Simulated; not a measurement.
Cell and atoms:

```
Al N
1.0
     3.27072    0.00000    0.00000
     0.00000    5.59173    0.00000
    -0.00714    0.00000    4.06306
Al N
4 4
Direct
  0.46418 0.83543 0.23971
  0.46418 0.16457 0.73971
  0.96418 0.33543 0.23971
  0.96418 0.66457 0.73971
  0.53582 0.81347 0.76029
  0.53582 0.18653 0.26029
  0.03582 0.31347 0.76029
  0.03582 0.68653 0.26029
```

> Give a crystallographic description of this input.

The material is AlN. Symmetry: Cc (No. 9), base-centred monoclinic lattice. Atoms per cell: 8 (4 Al, 4 N). Within bonding distance, the neighbour counts come to Al 4 and N 4.

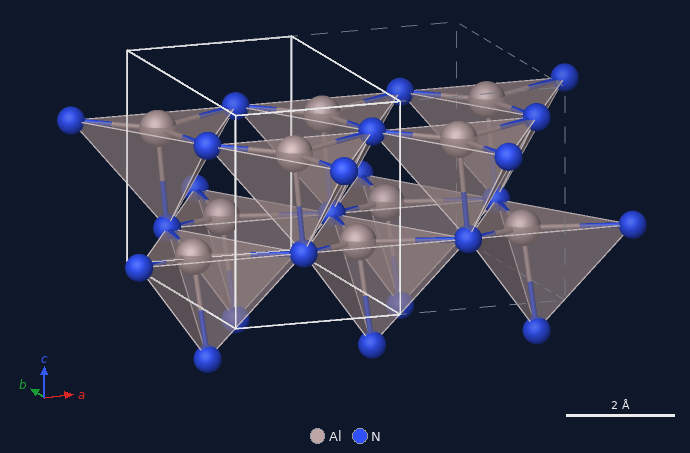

An orthographic polyhedral view of the structure, slightly off an axis. Solid lines give the conventional unit cell, repeated here 2×1×1 times. Some atoms of the next cells are drawn as well. Colours: aluminium light grey, nitrogen blue.

The initial geometry was a structure listed in the Materials Project. The cell was then strained or its atoms displaced on purpose. A calculation with the program used it as input.

At this level of theory the cell isn't at rest (compressed, at 27 GPa and force components up to 6.2 eV/Å), so its distances can differ from those at equilibrium, the more so the softer the solid.

Timing: the PBEsol single point behind this (4 atoms in its input) needed 4.7 s of wall time on one thread (processor not recorded). The program was a development build.
